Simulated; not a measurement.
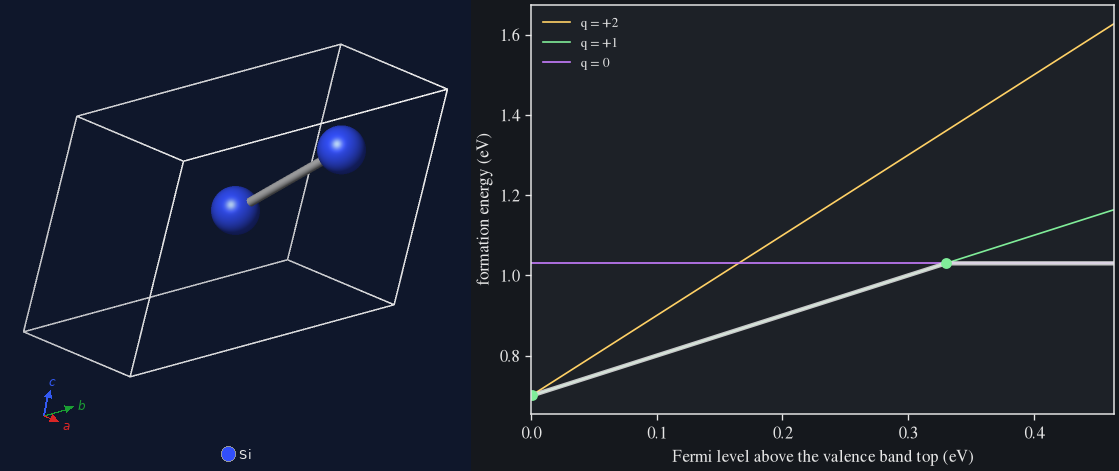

Caption: Formation energy of each charge state against the Fermi level for substitution (removed Si, added S) in Si. The thick line follows the lowest charge state; the axis spans the host's computed gap. The cell is drawn beside the plot.

The stable charge changes at 0.00 eV (+2/+1) and 0.33 eV (+1/0) above the valence band top. Of the charges run, the lowest is +2 at the valence band top, +1 at mid-gap and 0 at the conduction band bottom, 0.46 eV higher. With the Fermi level at mid-gap the formation energy is 0.9 eV against the elements' standard states.

Method: charge states of a point defect in a periodic supercell, each relaxed, energies over the elements' standard states with the Fermi level at the host's valence band top, point-charge and potential alignment terms added, no band filling term, levels over that top; plane waves with PAW datasets; energies extrapolated to zero smearing. Level: PBEsol, allowed.

```
                   setting                                                  value
   host atoms in supercell                                                     32
               wave cutoff                                                 420 eV
                    k mesh                                                  3×3×3
               occupations                                               Gaussian
            smearing width                                                0.02 eV
                   k shift                                 (0, 0, 0) (mesh steps)
        start displacement                                                 0.06 Å
               defect kind                                           substitution
           removed element                                                     Si
             added element                                                      S
              defect place  (0.75, 0.75, 0.75) (fraction of the host cell vector)
                  host gap                                               0.464 eV
static dielectric xx yy zz                                  (13.29, 13.29, 13.29)
```

Starting cell:
```yaml
crystal:
  lattice:
    - [0.00000, 2.71690, 2.71690]
    - [2.71690, 0.00000, 2.71690]
    - [2.71690, 2.71690, 0.00000]
  atoms:
    - { symbol: Si, position: [0.75000, 0.75000, 0.75000] }
    - { symbol: Si, position: [0.50000, 0.50000, 0.50000] }
```

Keep in mind: a crossing between the sampled k points may be missed; charged cell in a neutralising background; coarse k mesh; fractional moment from partly filled bands; narrow smearing for a metal; odd k mesh can miss points on the zone edge; potential alignment in doubt; random start near the defect, other minima possible; small supercell.

Wall time of the runs with 32 atoms in the input: PBEsol single point, 6.5 s; PBEsol relaxation (3 runs), 2.3 to 6.7 min each. They ran on 4 threads of Arm Neoverse V1. Launch command: `dft run input.yaml --threads 4 --pin off --max-ram 8192MiB --backend cpu --events-out ev --progress --plain --runs-dir out`. The times give a sense of scale, and aren't a controlled comparison. The machines were shared, and the program was a development build.
